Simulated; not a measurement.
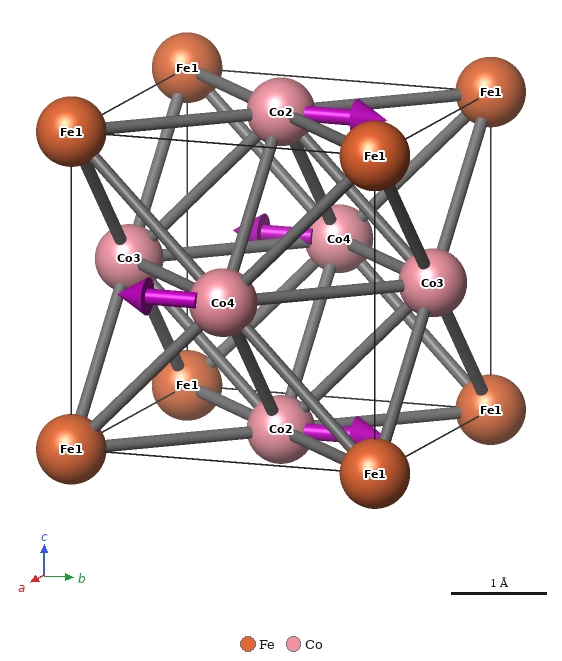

The lowest optical mode of solid FeCo₃, space group Pm-3m (No. 221), at the zone centre. Displacements are drawn as purple arrows; their common scale and sign are arbitrary. Style: ball-and-stick. Shown: the cell of the calculation, slightly off an axis.

Theory: DFT LDA, scalar-relativistic, plane waves, PAW. (plane-wave cutoff 420 eV; k-point mesh 12 × 12 × 12; occupations gaussian; smearing width 0.2 eV; collinear spin)

The frequencies depend somewhat on the k-mesh and the smearing.

Question: Is this crystal at a minimum with respect to the drawn distortion?

Answer: Yes: this softest mode has a real frequency, and so have all others here. That speaks for this wave vector alone: the rest of the zone wasn't checked in this run. This is the T₂u mode (triply degenerate; one member of the set is drawn) at 26.7 meV, the lowest optical level, silent by symmetry (neither infrared- nor Raman-active). The Fe atoms stay at rest; all motion is along b; atoms of one kind move against one another, with no net shift of their sublattice.

Cost: the LDA phonon run behind this needed 4.8 min (wall time) on 2 threads of virtual AMD Turin (Zen 5), with a peak memory of 3.3 GiB. Command: `dft run input.yaml --threads 2 --pin off --max-ram 6144MiB --backend cpu --events-out ev --progress --plain --runs-dir out`. The host was shared with other jobs. The program was a development build.
